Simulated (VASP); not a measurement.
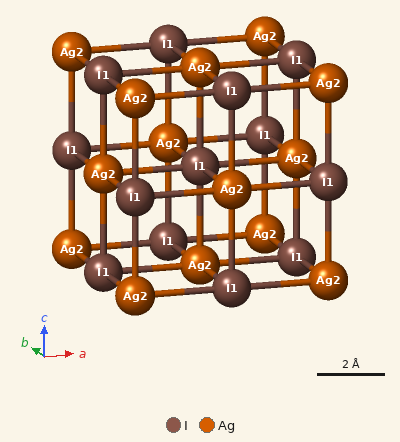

Fig. 1: The input geometry (ball-and-stick view of the cell 4 times as large as that of the calculation, set on its symmetry axes, seen slightly off an axis; atoms are numbered from 1 in the order of the input).

## Optical-spectrum calculation of AgI (part 1 of 4)

- system: AgI (2 atoms in the cell)
- method: Kohn-Sham DFT of a periodic cell, LAK, spin-orbit coupling, VASP PAW PBE potentials, materialsproject, no spin polarisation (VASP 6.6.1)

The structure derives from a Materials Project entry. It belongs to a series of runs on one base structure; here: volume scaled by 0.96.

INCAR:
```
ALGO = Normal ; CSHIFT = 0.1
EDIFF = 1E-6 ; ENCUT = 520
GGA_COMPAT = F ; ISIF = 2
ISMEAR = -1 ; LASPH = T
LCHARG = F ; LMAXMIX = 4
LMIXTAU = T ; LNONCOLLINEAR = T
LOPTICS = T ; LORBIT = 11
LREAL = F ; LSORBIT = T
LWAVE = F ; MAGMOM = 0 0 0 0 0 0
METAGGA = LAK ; NBANDS = 82
NEDOS = 2000 ; NELM = 80
PREC = Accurate ; SIGMA = 0.1
```

KPOINTS:
```
k-points
0
Gamma
  6 6 6
```

POSCAR:
```
AgI
4.3032
    0.000000000000      0.707104586656      0.707104586656
    0.707104586656      0.000000000000      0.707104586656
    0.707104586656      0.707104586656      0.000000000000
I Ag
1 1
Direct
    0.5000000000      0.5000000000      0.5000000000
    0.0000000000      0.0000000000      0.0000000000
```

Run on 1 thread of Intel Xeon @ 2.90GHz (Ice Lake), 360 GiB of memory available, shared host.

Launched with:
```bash
cat potpaw_PBE.64/I/POTCAR potpaw_PBE.64/Ag/POTCAR > POTCAR
mpirun -np 1 vasp_ncl > vasp.out
```

OSZICAR:
```
N       E                     dE             d eps       ncg     rms          rms(c)
DAV:   1     0.182188313419E+03    0.18219E+03   -0.61245E+03  2624   0.383E+02
DAV:   2     0.596590304414E+02   -0.12253E+03   -0.99486E+02  3064   0.118E+02
DAV:   3     0.509751874001E+02   -0.86838E+01   -0.85134E+01  3182   0.342E+01
DAV:   4     0.509092147360E+02   -0.65973E-01   -0.65928E-01  3104   0.273E+00
DAV:   5     0.509084955557E+02   -0.71918E-03   -0.71913E-03  3336   0.287E-01    0.802E+00
DAV:   6     0.600631249641E+02    0.91546E+01   -0.75465E+00  3032   0.172E+01    0.976E+00
DAV:   7     0.598927142198E+02   -0.17041E+00   -0.46550E-01  2874   0.345E+00    0.570E+00
DAV:   8     0.600301828603E+02    0.13747E+00   -0.13037E-01  3072   0.274E+00    0.266E+00
DAV:   9     0.599946486516E+02   -0.35534E-01   -0.90987E-02  2770   0.166E+00    0.106E+00
DAV:  10     0.599937354096E+02   -0.91324E-03   -0.76911E-03  3000   0.381E-01    0.530E-01
DAV:  11     0.599957644233E+02    0.20290E-02   -0.19863E-02  2788   0.862E-01    0.282E-01
DAV:  12     0.599935796270E+02   -0.21848E-02   -0.16201E-03  2880   0.195E-01    0.135E-01
DAV:  13     0.599934697931E+02   -0.10983E-03   -0.11666E-03  2882   0.211E-01    0.566E-02
DAV:  14     0.599934049477E+02   -0.64845E-04   -0.21692E-04  2936   0.781E-02    0.351E-02
DAV:  15     0.599934045077E+02   -0.44000E-06   -0.10705E-05  3118   0.183E-02    0.219E-02
DAV:  16     0.599934037750E+02   -0.73267E-06   -0.10802E-06  3328   0.363E-03
   1 F= 0.59993404E+02 E0= 0.59993510E+02  d E =-.211981E-03  mag=     0.0000    -0.0000    -0.0000
 imaginary and real dielectric function
```

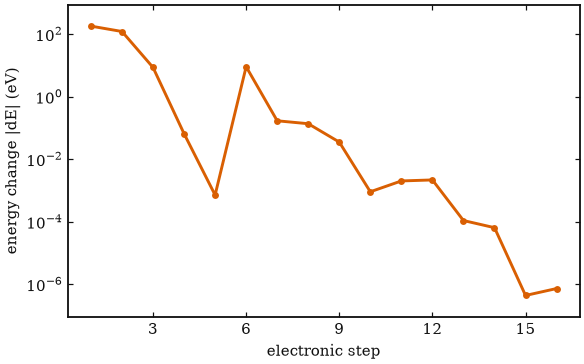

Fig. 2: Convergence of the self-consistent field: energy change |dE| against the electronic step. It takes 16 electronic steps. The density is held fixed in the first few steps, and dE rises again when its update begins.

Parts of OUTCAR:
```
EDIFF = 1E-6
   ENCUT = 520
   ISIF = 2
   ISMEAR = -1
   LASPH = T
   LNONCOLLINEAR = T
   LORBIT = 11
   LREAL = F
   LSORBIT = T
   METAGGA = LAK
   NELM = 80
   PREC = Accurate

 ion  position               nearest neighbor table
   1  0.500  0.500  0.500-   2 3.04   2 3.04   2 3.04   2 3.04   2 3.04   2 3.04
   2  0.000  0.000  0.000-   1 3.04   1 3.04   1 3.04   1 3.04   1 3.04   1 3.04

  LATTYP: Found a face centered cubic cell.
 ALAT       =     6.0856249146

  Lattice vectors:

 A1 = (   0.0000000000,   3.0428124573,   3.0428124573)
 A2 = (   3.0428124573,   0.0000000000,   3.0428124573)
 A3 = (   3.0428124573,   3.0428124573,   0.0000000000)

Analysis of symmetry for initial positions (statically):
=====================================================================
 Subroutine PRICEL returns:
 Original cell was already a primitive cell.

 Routine SETGRP: Setting up the symmetry group for a
 face centered cubic supercell.

 Subroutine GETGRP returns: Found 48 space group operations
 (whereof 48 operations were pure point group operations)
 out of a pool of 48 trial point group operations.

The static configuration has the point symmetry O_h .

Analysis of symmetry for dynamics (positions and initial velocities):
=====================================================================
 Subroutine PRICEL returns:
 Original cell was already a primitive cell.

 Routine SETGRP: Setting up the symmetry group for a
 face centered cubic supercell.

 Subroutine GETGRP returns: Found 48 space group operations
 (whereof 48 operations were pure point group operations)
 out of a pool of 48 trial point group operations.

The dynamic configuration has the point symmetry O_h .

Analysis of structural, dynamic, and magnetic symmetry:
=====================================================================
 Subroutine PRICEL returns:
 Original cell was already a primitive cell.

 Routine SETGRP: Setting up the symmetry group for a
 face centered cubic supercell.

 Subroutine GETGRP returns: Found 48 space group operations
 (whereof 48 operations were pure point group operations)
 out of a pool of 48 trial point group operations.

The overall configuration has the point symmetry O_h .

 Subroutine INISYM returns: Found 48 space group operations
 (whereof 48 operations are pure point group operations),
 and found     1 'primitive' translations

----------------------------------------------------------------------------------------

                                     Primitive cell

  volume of cell :      56.3450

  direct lattice vectors                    reciprocal lattice vectors
     0.000000000  3.042812457  3.042812457    -0.164321662  0.164321662  0.164321662
     3.042812457  0.000000000  3.042812457     0.164321662 -0.164321662  0.164321662
     3.042812457  3.042812457  0.000000000     0.164321662  0.164321662 -0.164321662

  length of vectors
     4.303186645  4.303186645  4.303186645     0.284613467  0.284613467  0.284613467

  position of ions in fractional coordinates (direct lattice)
     0.500000000  0.500000000  0.500000000
     0.000000000  0.000000000  0.000000000

  ion indices of the primitive-cell ions
   primitive index   ion index
                 1           1
                 2           2

----------------------------------------------------------------------------------------

 KPOINTS: k-points

Automatic generation of k-mesh.
 Grid dimensions read from file:
 generate k-points for:    6    6    6

 Generating k-lattice:

  Cartesian coordinates                     Fractional coordinates (reciprocal lattice)
    -0.027386944  0.027386944  0.027386944     0.166666667  0.000000000  0.000000000
     0.027386944 -0.027386944  0.027386944     0.000000000  0.166666667  0.000000000
     0.027386944  0.027386944 -0.027386944     0.000000000  0.000000000  0.166666667

  Length of vectors
     0.047435578  0.047435578  0.047435578

  Shift w.r.t. Gamma in fractional coordinates (k-lattice)
     0.000000000  0.000000000  0.000000000

 Subroutine IBZKPT returns following result:
 ===========================================

 Found     16 irreducible k-points:

 Following reciprocal coordinates:
            Coordinates               Weight
  0.000000  0.000000  0.000000      1.000000
  0.166667  0.000000  0.000000      8.000000
  0.333333  0.000000  0.000000      8.000000
  0.500000  0.000000  0.000000      4.000000
  0.166667  0.166667  0.000000      6.000000
  0.333333  0.166667  0.000000     24.000000
  0.500000  0.166667  0.000000     24.000000
 -0.333333  0.166667  0.000000     24.000000
 -0.166667  0.166667  0.000000     12.000000
  0.333333  0.333333  0.000000      6.000000
  0.500000  0.333333  0.000000     24.000000
 -0.333333  0.333333  0.000000     12.000000
  0.500000  0.500000  0.000000      3.000000
  0.500000  0.333333  0.166667     24.000000
 -0.333333  0.333333  0.166667     24.000000
 -0.333333  0.500000  0.166667     12.000000
   k-points           NKPTS =     16   k-points in BZ     NKDIM =     16   number of bands    NBANDS=     82
   number of dos      NEDOS =   2000   number of ions     NIONS =      2
   total plane-waves  NPLWV =  32768
   dimension x,y,z NGX =    32 NGY =   32 NGZ =   32
   dimension x,y,z NGXF=    64 NGYF=   64 NGZF=   64
   ions per type =               1   1
   NGX,Y,Z   is equivalent  to a cutoff of  12.36, 12.36, 12.36 a.u.
   NGXF,Y,Z  is equivalent  to a cutoff of  24.73, 24.73, 24.73 a.u.
 SYSTEM =  unknown system
   PREC   = accura    normal or accurate (medium, high low for compatibility)
   ISTART =      0    job   : 0-new  1-cont  2-samecut
   ICHARG =      2    charge: 1-file 2-atom 10-const
   ISPIN  =      1    spin polarized calculation?
   LNONCOLLINEAR =      T non collinear calculations
   LSORBIT =      T    spin-orbit coupling
   LASPH  =      T    aspherical Exc in radial PAW
   ENCUT  =  520.0 eV  38.22 Ry    6.18 a.u.   8.00  8.00  8.00*2*pi/ulx,y,z
   NELM   =     80;   NELMIN=  2; NELMDL= -5     # of ELM steps
   EDIFF  = 0.1E-05   stopping-criterion for ELM
   LREAL  =      F    real-space projection
   EDIFFG = 0.1E-04   stopping-criterion for IOM
   NSW    =      0    number of steps for IOM
   IBRION =     -1    ionic relax: 0-MD 1-quasi-New 2-CG
   NFREE  =      0    steps in history (QN), initial steepest desc. (CG)
   ISIF   =      2    stress and relaxation
   ISYM   =      2    0-nonsym 1-usesym 2-fastsym
   POTIM  = 0.5000    time-step for ionic-motion
   TEBEG  =    0.0;   TEEND  =   0.0 temperature during run
   PSTRESS=    0.0 pullay stress
   NELECT =      18.0000    total number of electrons
   NUPDOWN=      -1.0000    fix difference up-down
   EMIN   =  10.00;   EMAX   =-10.00  energy-range for DOS
   EFERMI =   0.00;   METHOD = LEGACY
   ISMEAR =    -1;   SIGMA  =   0.10  broadening in eV -4-tet -1-fermi 0-gaus
   EFERMI_NEDOS =   21; number of points for ismear=-14 and -15
   IALGO  =     38    algorithm
   IMIX   =      4    mixing-type and parameters
     AMIX     =   0.40;   BMIX     =  1.00
     AMIX_MAG =   1.60;   BMIX_MAG =  1.00
  volume/ion in A,a.u.               =      28.17       190.12
  Fermi-wavevector in a.u.,A,eV,Ry     =   1.119130  2.114849 17.040639  1.252452
  Thomas-Fermi vector in A             =   2.255766
   LORBIT       =     11    0 simple, 1 ext, 2 COOP (PROOUT), +10 PAW based schemes
   METAGGA = LAK    functional components
   LHFCALC =     F    Hartree Fock is set to
   AEXX    =    0.0000 exact exchange contribution
   IVDW    =     0    specifies the selected vdW correction
   LEPSILON=     F    determine dielectric tensor
   LRPA    =     F    only Hartree local field effects (RPA)
  energy-cutoff  :      520.00
  volume of cell :       56.35
 maximum number of plane-waves:      3054
   NGX = 17   NGY = 17   NGZ = 17

 number of electron      18.0000000 magnetization       0.0000000      0.0000000      0.0000000

 number of electron      18.0000000 magnetization       0.0000000      0.0000000     -0.0000000

 number of electron      18.0000000 magnetization       0.0000000     -0.0000000     -0.0000000

 Free energy of the ion-electron system (eV)
  ---------------------------------------------------
  ext. energy  EPLUGINS =         0.00000000
  ---------------------------------------------------
  free energy    TOTEN  =        59.99340377 eV

  energy without entropy =       59.99361576  energy(sigma->0) =       59.99350977

 E-fermi :   5.8928     XC(G=0):  -9.8039     alpha+bet :-10.3651

 val. band max:        5.3030574262   @ k =   0.5000   0.0000   0.0000
 cond. band min:       6.4145344150   @ k =   0.5000   0.5000   0.0000
 fundamental gap:      1.1114769888
 Fermi energy:         5.8927504716

 k-point     1 :       0.0000    0.0000    0.0000
  band No.  band energies     occupation
      1      -8.2727      1.00000
      2      -8.2727      1.00000
      3       1.4634      1.00000
      4       1.4634      1.00000
      5       1.4634      1.00000
      6       1.4634      1.00000
      7       1.9941      1.00000
      8       1.9941      1.00000
      9       1.9941      1.00000
     10       1.9941      1.00000
     11       2.0237      1.00000
     12       2.0237      1.00000
     13       2.9224      1.00000
     14       2.9224      1.00000
     15       3.9896      1.00000
     16       3.9896      1.00000
     17       3.9896      1.00000
     18       3.9896      1.00000
     19       7.1137      0.00000
     20       7.1137      0.00000
     21      13.7433      0.00000
     22      13.7433      0.00000
     23      13.7433      0.00000
     24      13.7433      0.00000
     25      13.8621      0.00000
     26      13.8621      0.00000
     27      15.0435      0.00000
     28      15.0435      0.00000
     29      15.1176      0.00000
     30      15.1176      0.00000

 k-point     2 :       0.1667    0.0000    0.0000
  band No.  band energies     occupation
      1      -8.1314      1.00000
      2      -8.1314      1.00000
      3       1.2846      1.00000
      4       1.2846      1.00000
      5       1.3141      1.00000
      6       1.3141      1.00000
      7       1.5017      1.00000
      8       1.5017      1.00000
      9       1.9453      1.00000
     10       1.9453      1.00000
     11       1.9717      1.00000
     12       1.9717      1.00000
     13       2.7438      1.00000
     14       2.7438      1.00000
     15       3.8901      1.00000
     16       3.8901      1.00000
     17       4.3630      1.00000
     18       4.3630      1.00000
     19       8.3279      0.00000
     20       8.3279      0.00000
     21      12.3700      0.00000
     22      12.3700      0.00000
     23      13.1356      0.00000
     24      13.1356      0.00000
     25      13.2439      0.00000
     26      13.2439      0.00000
     27      14.6612      0.00000
     28      14.6612      0.00000
     29      14.7320      0.00000
     30      14.7320      0.00000

 k-point     3 :       0.3333    0.0000    0.0000
  band No.  band energies     occupation
      1      -7.8169      1.00000
      2      -7.8169      1.00000
      3       0.4474      1.00000
      4       0.4474      1.00000
      5       0.9064      1.00000
      6       0.9064      1.00000
      7       0.9308      1.00000
      8       0.9308      1.00000
      9       1.9395      1.00000
     10       1.9395      1.00000
     11       1.9894      1.00000
     12       1.9894      1.00000
     13       2.4819      1.00000
     14       2.4819      1.00000
     15       4.5427      1.00000
     16       4.5427      1.00000
     17       4.9993      0.99987
     18       4.9993      0.99987
     19       9.3059      0.00000
     20       9.3059      0.00000
     21      11.5737      0.00000
     22      11.5737      0.00000
     23      11.7545      0.00000
     24      11.7545      0.00000
     25      11.8284      0.00000
     26      11.8284      0.00000
     27      15.2132      0.00000
     28      15.2132      0.00000
     29      15.8391      0.00000
     30      15.8391      0.00000

 k-point     4 :       0.5000    0.0000    0.0000
  band No.  band energies     occupation
      1      -7.6393      1.00000
      2      -7.6393      1.00000
      3      -0.1085      1.00000
      4      -0.1085      1.00000
      5       0.7250      1.00000
      6       0.7250      1.00000
      7       0.7750      1.00000
      8       0.7750      1.00000
      9       1.9648      1.00000
     10       1.9648      1.00000
     11       2.0302      1.00000
     12       2.0302      1.00000
     13       2.4881      1.00000
     14       2.4881      1.00000
     15       4.8614      0.99997
     16       4.8614      0.99997
     17       5.3031      0.99726
     18       5.3031      0.99726
     19       9.1794      0.00000
     20       9.1794      0.00000
     21      10.9898      0.00000
     22      10.9898      0.00000
     23      11.1294      0.00000
     24      11.1294      0.00000
     25      11.9934      0.00000
     26      11.9934      0.00000
     27      16.5433      0.00000
     28      16.5433      0.00000
     29      17.0769      0.00000
     30      17.0769      0.00000

 k-point     5 :       0.1667    0.1667    0.0000
  band No.  band energies     occupation
      1      -8.0913      1.00000
      2      -8.0913      1.00000
      3       0.9604      1.00000
      4       0.9604      1.00000
      5       1.4563      1.00000
      6       1.4563      1.00000
      7       1.6183      1.00000
      8       1.6183      1.00000
      9       1.9807      1.00000
     10       1.9807      1.00000
     11       1.9932      1.00000
     12       1.9932      1.00000
     13       3.0821      1.00000
     14       3.0821      1.00000
     15       3.6552      1.00000
     16       3.6552      1.00000
     17       3.8340      1.00000
     18       3.8340      1.00000
     19       8.7199      0.00000
     20       8.7199      0.00000
     21      11.9730      0.00000
     22      11.9730      0.00000
     23      12.4635      0.00000
     24      12.4635      0.00000
     25      13.5463      0.00000
     26      13.5463      0.00000
     27      13.7462      0.00000
     28      13.7462      0.00000
     29      16.8364      0.00000
     30      16.8364      0.00000

 [... the levels of 10 k-points are left out ...]

 k-point    16 :      -0.3333    0.5000    0.1667
  band No.  band energies     occupation
      1      -7.5534      1.00000
      2      -7.5534      1.00000
      3       0.8477      1.00000
      4       0.8477      1.00000
      5       1.0293      1.00000
      6       1.0293      1.00000
      7       1.3833      1.00000
      8       1.3833      1.00000
      9       1.8951      1.00000
     10       1.8951      1.00000
     11       2.2799      1.00000
     12       2.2799      1.00000
     13       2.3967      1.00000
     14       2.3967      1.00000
     15       2.6193      1.00000
     16       2.6193      1.00000
     17       3.1610      1.00000
     18       3.1610      1.00000
     19       7.9555      0.00000
     20       7.9555      0.00000
     21      11.8394      0.00000
     22      11.8394      0.00000
     23      12.9763      0.00000
     24      12.9763      0.00000
     25      13.8320      0.00000
     26      13.8320      0.00000
     27      16.8164      0.00000
     28      16.8164      0.00000
     29      18.0345      0.00000
     30      18.0345      0.00000
 [bands above 30 left out]

------------------------ aborting loop because EDIFF is reached ----------------------------------------

  FORCE on cell =-STRESS in cart. coord.  units (eV):
  Direction    XX          YY          ZZ          XY          YZ          ZX
  --------------------------------------------------------------------------------------
  -------------------------------------------------------------------------------------
  Total        1.7428841      1.7428841      1.7428841     -0.0000000     -0.0000000      0.0000000
  in kB       49.5591156     49.5591156     49.5591156     -0.0000000     -0.0000000      0.0000000
  external PRESSURE =      49.5591156 kB  Pullay stress =       0.0000000 kB

 VOLUME and BASIS-vectors are now :
```

Timing: the VASP run behind this (2 atoms in its input) took 19 min on one MPI rank of Intel Xeon Platinum 8375C (Ice Lake). The machine was shared with other jobs.
